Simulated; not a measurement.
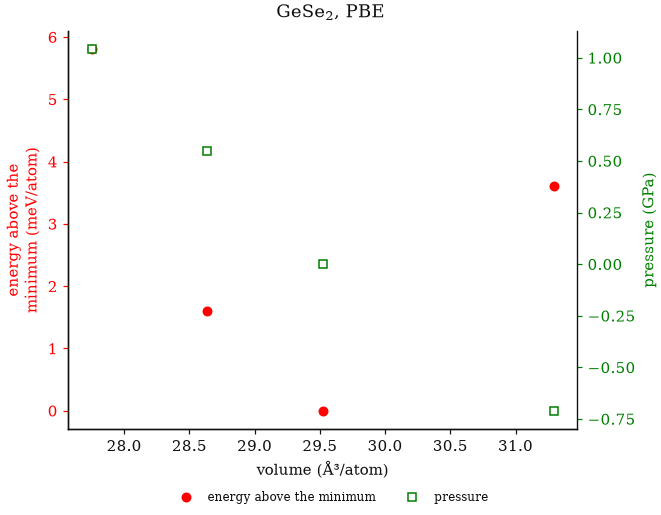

The plot gives the computed energy above the minimum and pressure against volume for GeSe₂, space group I-42d (No. 122).

Cell as given: a = 6.465 Å, b = 6.465 Å, c = 6.465 Å, α = 124.28°, β = 124.28°, γ = 82.74°; 6 atoms.

Calculation: third-order Birch-Murnaghan fit to density functional energies at scaled volumes of the given relaxed cell, shape and atoms relaxed at each volume (as far as symmetry leaves them free); energies count from the fitted minimum; plane waves with PAW datasets, Γ-centred k mesh. Level: PBE, no spin polarisation.

- wave cutoff: 420 eV
- k mesh: 6×6×6
- occupations: Gaussian
- smearing width: 0.02 eV

The point at volume 30.407 Å³/atom is left out of the plot. What does the calculation give there?

```
volume (Å³/atom)  energy above the minimum (meV/atom)  pressure (GPa)
          30.407                                  0.8           -0.36
```

Run times: 5 of the runs behind this (inputs of 6 atoms) took 36 to 60 s of wall time each (median 57 s), on 1 to 4 threads of Arm Neoverse V1 or Intel Xeon 6975P-C (Granite Rapids). The hosts were shared with other jobs. The program was a development build.
